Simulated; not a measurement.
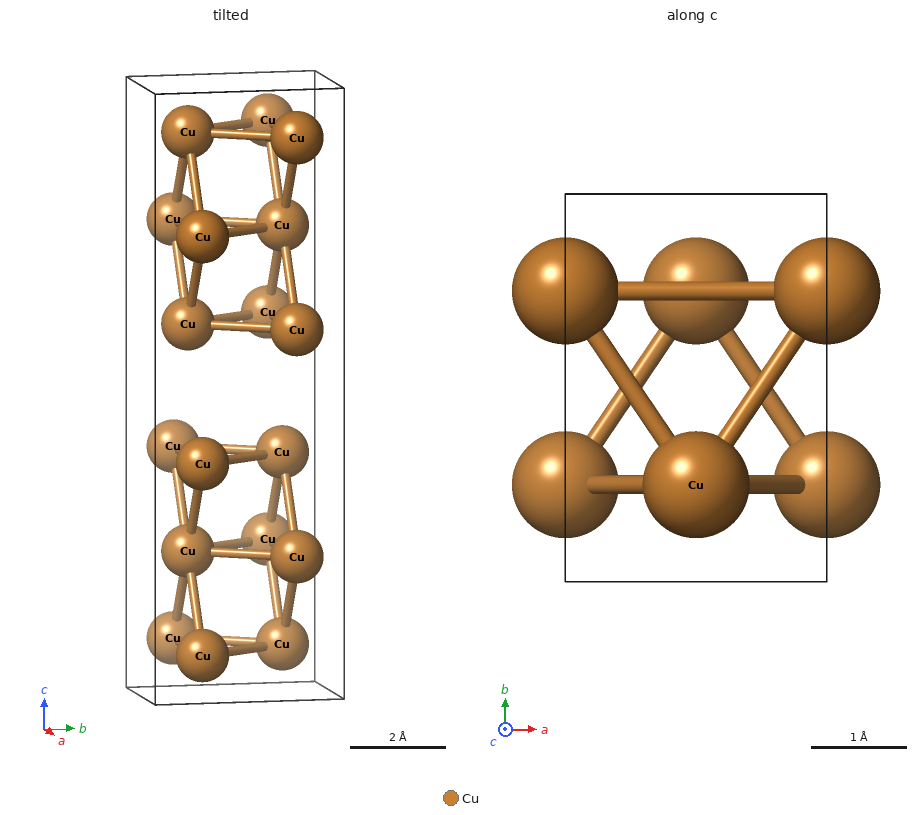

An orthographic ball-and-stick view of the structure, slightly off an axis and along the c axis. The lines enclose the conventional unit cell; boundary atoms appear with their images.

The element is copper. It belongs to space group Cmme (No. 67) and has a base-centred orthorhombic lattice. The cell holds twelve atoms. Within bonding distance, the neighbour counts come to Cu 8 to 10 (mean 9.3). Some metal-metal contacts may not be counted.

It goes back to a structure listed in the Materials Project. The crystal was then opened or pressed together across a cut. It was the input of a calculation with the program.

At this level of theory the cell isn't at rest (stretched, at -5 GPa), so its distances can differ from those at equilibrium, the more so the softer the solid.

The PBEsol single point behind this (6 atoms in its input) needed 22 s of wall time on 2 threads of Intel Xeon Platinum 8559C (Emerald Rapids), with a peak memory of 1.3 GiB. The host was shared with other jobs. The program was a development build.
